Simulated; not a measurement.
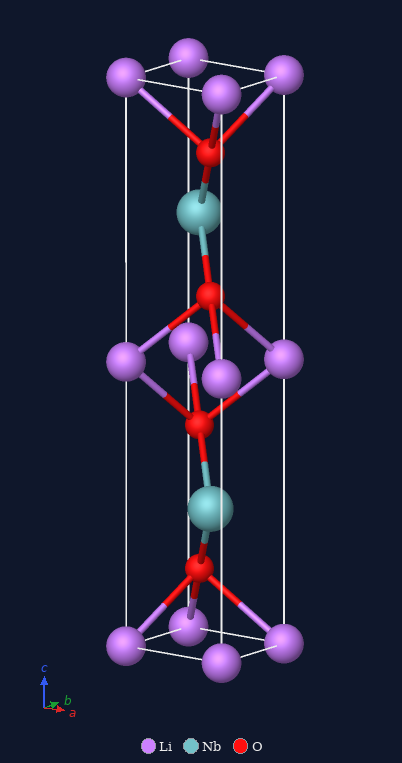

The image is a ball-and-stick drawing of a crystal, viewed slightly off an axis. The wireframe shows the conventional unit cell.

What is the chemical formula?

Answer. LiNbO₂. The cell holds 2 Li, 2 Nb, 4 O, counting shared atoms by their share.

State the lattice type.

Answer. Primitive hexagonal.

Name the space group.

Answer. P6_3/mmc (No. 194), with Li on 2a, Nb on 2d and O on 4f.

Is the bonded network molecular, chain-like, layered or three-dimensional?

Answer. With all bonds counted the structure is a three-dimensional framework. Leaving out the bonds to Li, what remains is NbO2 layers parallel to (001).

Source of the structure: a structure as deposited in the Crystallography Open Database. What is shown is the relaxed result from DFT PBE, scalar-relativistic, plane waves, PAW.

Run time: the PBE cell relaxation behind this (8 atoms in its input) took 68 s (wall time) on one thread of Arm Neoverse V2, with a peak memory of 0.37 GiB. The host was shared with other jobs. The program was a development build.
